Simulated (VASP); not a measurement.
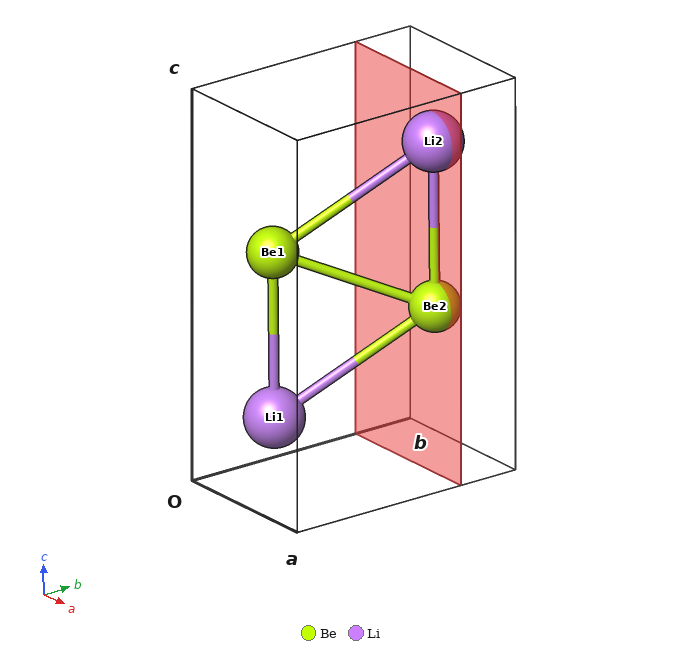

For LiBe, the end point of a relaxation with VASP Kohn-Sham DFT of a periodic cell, MS2, VASP PAW PBE potentials, recommended in VASP 6.6.1: the shaded plane is a symmetry element of the crystal. Symmetry computed with spglib at a tolerance of 0.002 Å; standard conventional cell.

a = 2.267 Å, b = 3.592 Å, c = 5.533 Å, α = 90.00°, β = 90.01°, γ = 90.00°.

```csv
atom,x,y,z
Be1,0.2476,0.2500,0.5752
Be2,0.7524,0.7500,0.4248
Li1,0.2637,0.2500,0.1567
Li2,0.7363,0.7500,0.8433
```

### Is it a mirror or a glide plane, and what is the operation?

It is a mirror plane, parallel to (0 1 0), through (1/2, 3/4, 1/2): x, y, z → x, −y+3/2, z.

### Onto which atom does it carry each atom (up to whole multiples of a, b and c)?

Be1 → Be1, Be2 → Be2, Li1 → Li1, Li2 → Li2.

Time and hardware: the MS2 cell relaxation behind this (4 atoms in its input) took 27 min of wall time on one MPI rank of Intel Xeon 6975P-C (Granite Rapids). The command was `mpirun -np 1 vasp_std > vasp.out`. The host was shared with other jobs, which can slow a run.
